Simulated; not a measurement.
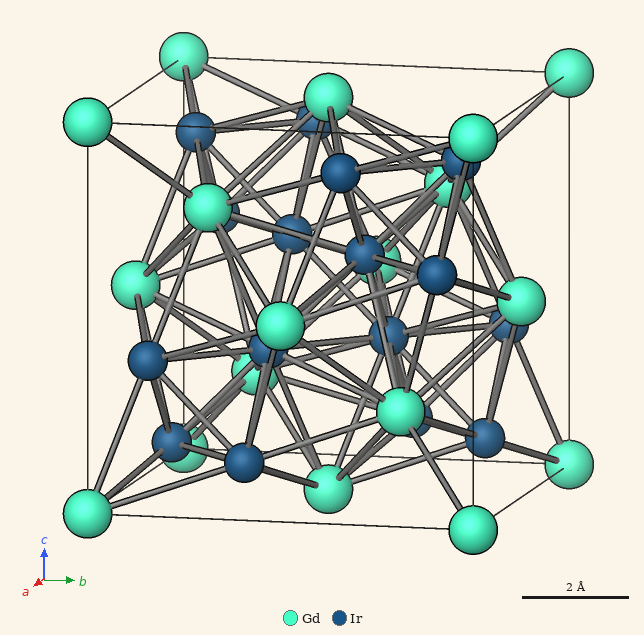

We look at a ball-and-stick model of the crystal slightly off an axis. The edges of the conventional unit cell are marked. Cell: a = 7.55 Å, b = 7.55 Å, c = 7.55 Å, α = 90.00°, β = 90.00°, γ = 90.00°.

Origin: a structure as deposited in the Crystallography Open Database; unrelaxed. A calculation with the program used it as input.

### State composition, symmetry and coordination.

Its composition is GdIr₂. Space group Fd-3m (No. 227), lattice face-centred cubic. Prototype: cubic Laves phase (C15, MgCu₂ type). It has 24 atoms to the cell (8 Gd, 16 Ir). Gd is surrounded by twelve Ir and four Gd (about 3.1 Å to Ir, 3.3 Å to Gd). The coordination shell of Ir holds six Gd and six Ir (about 3.1 Å to Gd, 2.7 Å to Ir). The bonds build a three-dimensional framework.

The calculation used an electronic-structure code, DFT, PAW plane waves, PBE, with a kinetic-energy cutoff of 420 eV, k-points about 0.36 Å⁻¹ apart, Fermi-Dirac smearing of 0.1 eV, collinear spins.

### Which atoms carry magnetic moments in this run, and how do they order?

The state reached is ferromagnetic. Sizes: Gd 7.0 μB; net moment 27.7 μB in the run's cell of 12 atoms.

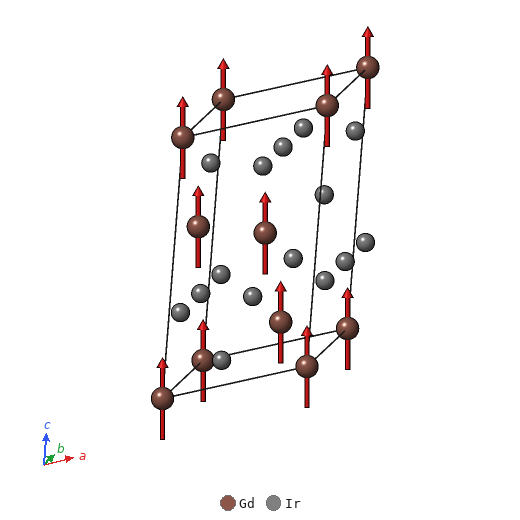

Site moments above 0.25 μB as arrows, small induced ones on non-metal atoms left out (red along the largest or up, blue against, purple across). The run's cell of 12 atoms is drawn in a reduced setting, so axes and origin can differ from the first picture.

### How large a gap does the method give, if there is one?

No gap: in this calculation bands cross the Fermi level.

### What does a Bader analysis give?

Gd +1.48 e; Ir -0.74 e.

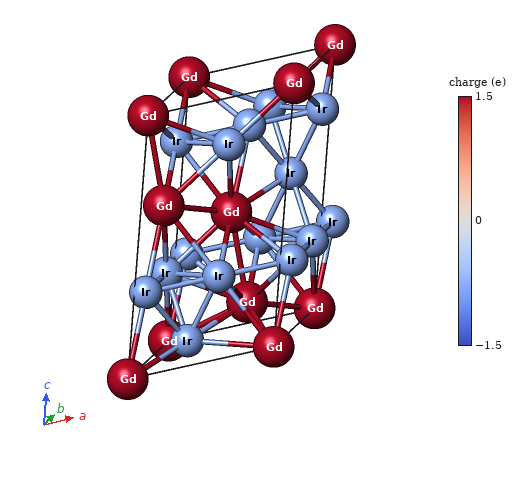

The atoms coloured by those charges. The run's cell of 12 atoms is drawn in a reduced setting, so axes and origin can differ from the first picture.

### Is this the optimised geometry for these settings?

No. All forces vanish to within 0.01 eV/Å. The pressure is 4.9 GPa, so the cell would expand.

The run behind this (12 atoms in its input) took 2.2 min (wall time) on 2 threads (processor not recorded). The program was a development build.
